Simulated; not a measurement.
## Geometry relaxation of Al₂₃N₂₄ (charge −1) (part 1 of 4)

The run: geometry relaxation of Al₂₃N₂₄ (defect cell, 47 atoms in the cell, total charge −1). Method and program: DFT PBE, scalar-relativistic, plane waves, PAW, spin-polarised.

The structure derives from a Materials Project entry. It belongs to a series of runs on one base structure; here: Al vacancy (site b), charge -1, atoms relaxed at the host's cell.

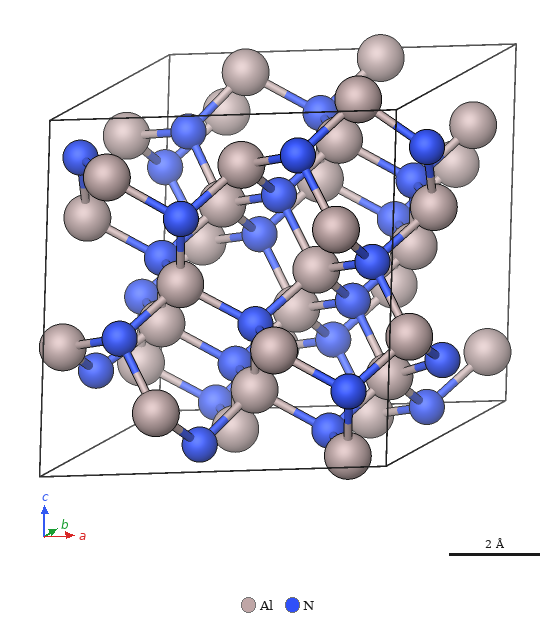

Figure 1. The starting structure (ball-and-stick view of the cell of the calculation, seen slightly off an axis). An atom can appear more than once, as a periodic image.

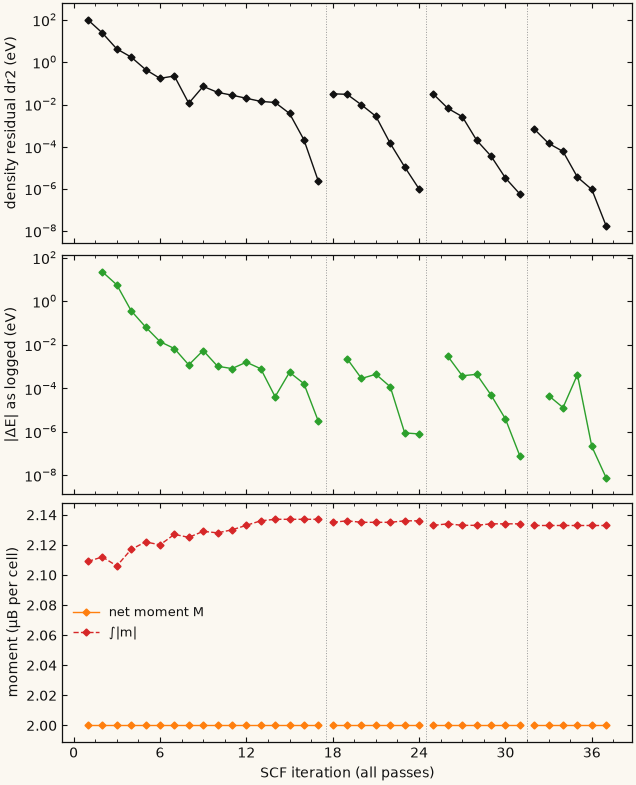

Figure 2. Convergence of the self-consistent field: density residual dr2, size of the energy change and magnetic moment against the SCF iteration. The dotted lines part the SCF passes of the relaxation: geometry steps, rejected trials and re-solves on a re-selected basis. The passes take 17, 7, 7 and 6 iterations. The net moment stays at 2.0 μB per cell.

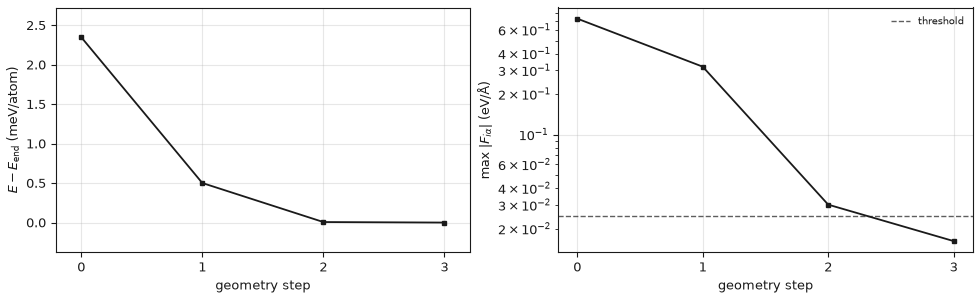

Figure 3. Progress of the relaxation, step by step (the first geometry is step 0 here and step 1 in the log).

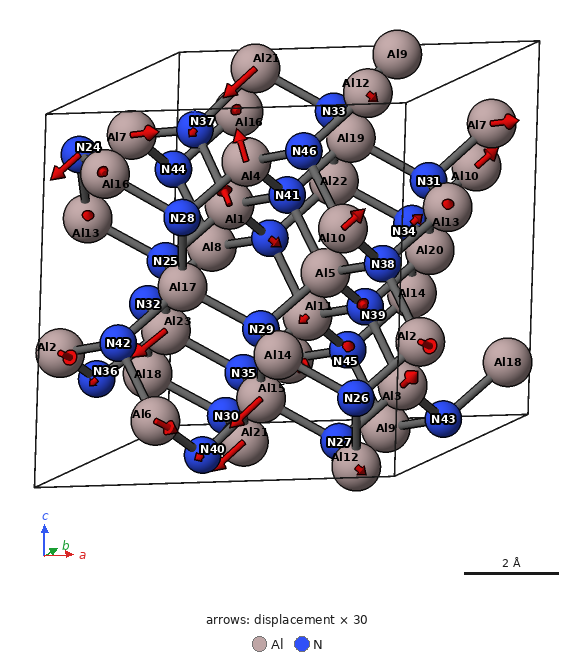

Figure 4. The starting structure with the displacements as red arrows, magnified 30 times (ball-and-stick view of the cell of the calculation, seen slightly off an axis). The largest moves, 0.033 Å, are those of Al15, Al21 and Al23. By element the largest moves are Al 0.033 Å, N 0.030 Å. The cell stays as it was. Among the contacts that change: Al1–N37 1.867 → 1.841 Å, Al15–N40 1.881 → 1.855 Å, Al12–N24 1.872 → 1.857 Å, Al10–N34 1.921 → 1.933 Å. The energy falls by 2.3 meV per atom in 3 geometry steps. Largest force component: 0.73 eV/Å at the start, 0.016 eV/Å at the end. (Atoms are counted from 1 in the order of the input.)

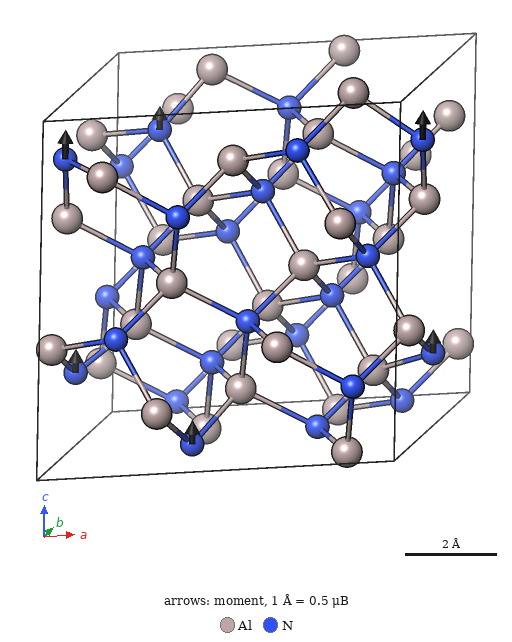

Figure 5. Magnetic moments of the sites as black arrows (ball-and-stick view of the cell of the calculation, seen slightly off an axis); small moments hardly show. The run is collinear, so the axis drawn is arbitrary. Site moments: N24 (0.33 μB); N36, N37, N40 (0.27 μB); N38, N44, N46 (0.05 μB). They are counted near the atoms and needn't add up to the moment of the cell. Atoms are counted from 1 in the order of the input.

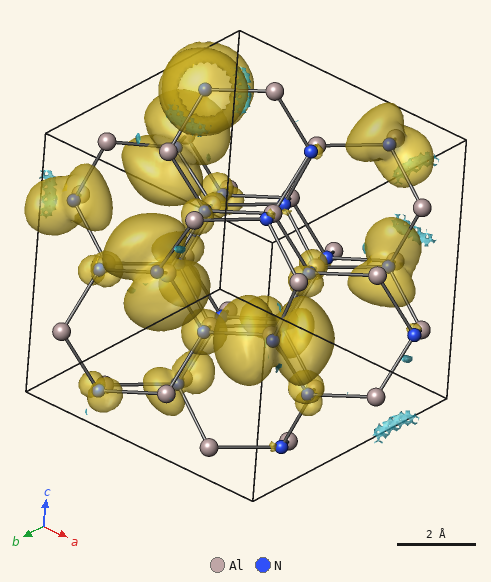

Figure 6. Isosurfaces of the spin density (up minus down) at +0.004 (yellow) and −0.004 e/Å³ (cyan), seen at an oblique angle. Sticks mark near contacts. The outline is the calculation cell. The spin density sits on N: +0.3 μB in one cell of 47 atoms: a single local moment. The cell of the calculation (47 atoms) carries 2.0 μB net. In a PAW calculation such maps are meaningful between the atoms, not at the nuclei.

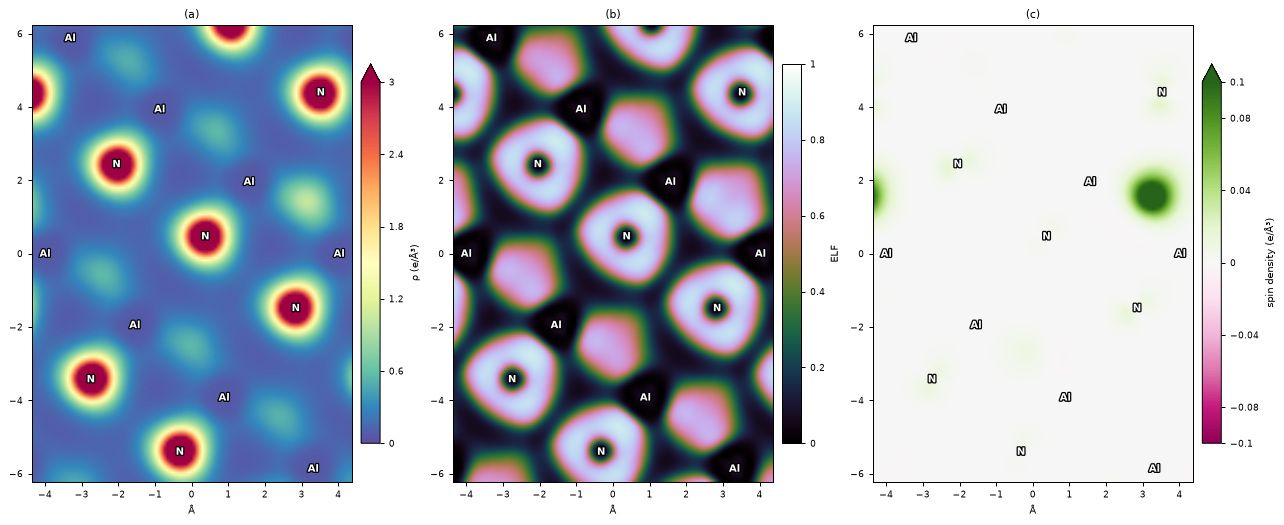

Figure 7. (a) valence pseudo-density; (b) electron localisation function; (c) spin density (up minus down) on the (101̄) plane of the calculation cell. Al–N (1.91 Å): ρ at the midpoint is about 0.66 e/Å³; the ELF peaks at about 0.90 between the atoms, which marks a shared but strongly polarised pair. Away from the nuclei the density in this plane falls to 0.07 e/Å³ at its lowest. The spin density sits on N: +0.3 μB in one cell of 47 atoms: a single local moment. The cell of the calculation (47 atoms) carries 2.0 μB net.

The input that produced these results follows, with the program's output.

### Input file
```yaml
crystal:
  lattice:
    - [6.2604168406, 0.0, -5.0180433216]
    - [-3.1302084203, -5.4216800222, -5.0180433216]
    - [-3.1302084203, 5.4216800222, -5.0180433216]
  atoms:
    - { symbol: Al, position: [0.3357711014, 0.4979180185, 0.6644366141] }
    - { symbol: Al, position: [0.0006233701, 0.1627597663, 0.3331758755] }
    - { symbol: Al, position: [0.8311032807, 0.5024377681, 0.1645846852] }
    - { symbol: Al, position: [0.4998425421, 0.1672900367, 0.829426433] }
    - { symbol: Al, position: [0.6681027149, 0.3344162046, 0.4993911916] }
    - { symbol: Al, position: [0.3312513518, -0.0022300526, 0.1691044348] }
    - { symbol: Al, position: [-0.0039069003, 0.6665092088, 0.8339567034] }
    - { symbol: Al, position: [0.1677495379, 0.8327245249, 0.5014360483] }
    - { symbol: Al, position: [0.6660578582, 0.8347693816, 0.0010828712] }
    - { symbol: Al, position: [0.8348856532, 0.0015523199, 0.6682189866] }
    - { symbol: Al, position: [0.500249198, 0.6669158646, 0.3335825313] }
    - { symbol: Al, position: [0.831388572, 0.1684053847, 0.0030983155] }
    - { symbol: Al, position: [0.0017387181, 0.3364316488, 0.6647219053] }
    - { symbol: Al, position: [0.6663650555, 0.0008170646, 0.3346368611] }
    - { symbol: Al, position: [0.499702357, 0.3352875092, 0.1677827805] }
    - { symbol: Al, position: [0.1697649822, -0.0019447614, 0.8350720514] }
    - { symbol: Al, position: [0.333581341, 0.1665662534, 0.4997809221] }
    - { symbol: Al, position: [-0.0001004133, 0.8331142554, 0.1669146743] }
    - { symbol: Al, position: [0.6664475887, 0.5002480076, 0.8332329201] }
    - { symbol: Al, position: [0.8341503979, 0.6679701944, 0.4996983888] }
    - { symbol: Al, position: [0.3344494471, 0.6663690236, 0.0019541758] }
    - { symbol: Al, position: [0.5013035278, 0.8330317221, 0.6674837312] }
    - { symbol: Al, position: [0.1686208425, 0.5011161138, 0.3330356903] }
    - { symbol: "N", position: [0.0258383988, 0.1925050655, 0.8591717322], spin: 0.5 }
    - { symbol: "N", position: [0.20826502, 0.3729132101, 0.5390537921] }
    - { symbol: "N", position: [0.872182371, 0.0385819843, 0.2066323448] }
    - { symbol: "N", position: [0.7057204587, 0.3749316866, 0.0395798768] }
    - { symbol: "N", position: [0.3732990115, 0.0388490377, 0.705248651] }
    - { symbol: "N", position: [0.5401690392, 0.207293845, 0.3740698527] }
    - { symbol: "N", position: [0.2062465434, 0.8723871254, 0.0415983533] }
    - { symbol: "N", position: [0.8719153177, 0.5399656782, 0.7055157044] }
    - { symbol: "N", position: [0.0406271783, 0.707403186, 0.3735023726] }
    - { symbol: "N", position: [0.5407365193, 0.7068357059, 0.8739605116] }
    - { symbol: "N", position: [0.7072709192, 0.8739375859, 0.5406042526] }
    - { symbol: "N", position: [0.3732298348, 0.5398965014, 0.2065631681] }
    - { symbol: "N", position: [0.0256985589, 0.3768351199, 0.2276663419], spin: 0.5 }
    - { symbol: "N", position: [0.2101684533, 0.5609996752, 0.8590318922], spin: 0.5 }
    - { symbol: "N", position: [0.8731778645, 0.2065643711, 0.5388900099] }
    - { symbol: "N", position: [0.7059006296, 0.5412561489, 0.3730857831] }
    - { symbol: "N", position: [0.3943330085, 0.1923652255, 0.0435017866], spin: 0.5 }
    - { symbol: "N", position: [0.5409479165, 0.3730621674, 0.7053504271] }
    - { symbol: "N", position: [0.2063955007, 0.0386837605, 0.3742812499] }
    - { symbol: "N", position: [0.8720170938, 0.7076145832, 0.0397288341] }
    - { symbol: "N", position: [0.0398977045, 0.8722233432, 0.7065111979] }
    - { symbol: "N", position: [0.5397524497, 0.8725672963, 0.2079228155] }
    - { symbol: "N", position: [0.7055566766, 0.0398445312, 0.8732310378] }
    - { symbol: "N", position: [0.3745894822, 0.7064191164, 0.5392339629] }
  host:
    lattice:
      - [3.1302084203, 0.0, 0.0]
      - [-1.5651042101, 2.7108400111, 0.0]
      - [0.0, 0.0, 5.0180433216]
    atoms:
      - { symbol: Al, position: [0.6666666667, 0.3333333333, 0.4992342258] }
      - { symbol: Al, position: [0.3333333333, 0.6666666667, 0.9992342258] }
      - { symbol: "N", position: [0.6666666667, 0.3333333333, 0.8807657742] }
      - { symbol: "N", position: [0.3333333333, 0.6666666667, 0.3807657742] }
total_charge: -1
basis:
  ecutwfc: 420
  xc_grid: 2
kpoints:
  mp_grid: { grid: [2, 2, 2], shift: [0.5, 0.5, 0.5] }
hamiltonian:
  xc: pbe
scf:
  occupations: { method: gaussian, width: 0.01 }
output:
  forces: true
  stress: false
  eigenvalues: true
  populations: true
  charged_corrections:
    defect_position: [0.16692192, 0.33358859, 0.00025526]
    epsilon: [[8.2944, 0.0, 0.0], [0.0, 8.2944, 0.0], [0.0, 0.0, 9.8365]]
  write_density: true
  write_potential: true
  elf: true
  volumetric_format: npy
magnetization:
  spin_polarized: true
relax:
  adjacent_minimum: "off"
  f_tol: 0.025
  max_steps: 45
```

Launched with:
```bash
dft run input.yaml --threads 4 --pin off --max-ram 10240MiB --backend cpu --events-out ev --progress --plain --runs-dir out
```

### The program's output
```
Engine: dft, x86_64-unknown-linux-gnu
Pseudopotentials: kind: paw
Pseudopotential: Al, paw, valence charge 3, recommended cutoff 420 eV (normal), Al.paw
Pseudopotential: N, paw, valence charge 5, recommended cutoff 420 eV (normal), N.paw
Functional definition: PBE
  parameter kappa = 0.804
  parameter beta = 0.06672455060314922
  exchange = pbe_x(kappa = kappa, mu = beta*pi^2/3)
  correlation = pbe_c(beta = beta)
Crystal: 47 atoms, lattice volume = 510.967 Å³
Basis set: ecut = 420 eV, 9983 PW (Γ), exchange–correlation on 108×108×108 points (8 copies of the dense FFT grid, shifted against one another)
Bands: 143, of which v1, the nominal top of the filled ones, is band 95 counted from 1 (94 counted from 0)
Symmetry: 3 space group operations
Space group: R3 (ITA 146), of the structure as read, at distance tolerance 8.0e-5 Å
Magnetic group: BNS 146.10 (UNI 1240), of the structure as read, at distance tolerance 8.0e-5 Å
k-points: 2 of 8 (time reversal used)
Non-local potential: Al, projectors of the file, l = 0: 2, l = 1: 2, l = 2: 1
Non-local potential: N, projectors of the file, l = 0: 2, l = 1: 2, l = 2: 1
PAW form: soft (Blöchl's): semilocal exchange-correlation on the pseudo side does not see the compensation charge
PAW one-centre angular grid: Al, 110 points (default); XC on 64 Gauss nodes
PAW one-centre angular grid: N, 110 points (default); XC on 64 Gauss nodes
Initial density: superposition of atomic densities (chi_scale 0.1, normalization cell, long waves kept (reshape's long-wave potential 0.10 eV rms))
Starting moments: Σ|m| = 2 μB on 4 of 47 sites
Initial wavefunctions: pseudopotential atomic-orbital guess
Functional: x = pbe(κ = 0.804, μ = 0.2195149727645171), c = pbe(β = 0.06672455060314922)
```

A run of the PBE relaxation behind this (47 atoms in its input) took 62 s on 4 threads of Arm Neoverse V2, with a peak memory of 1.6 GiB. The machine was shared, so the time is rough. The program was a development build.
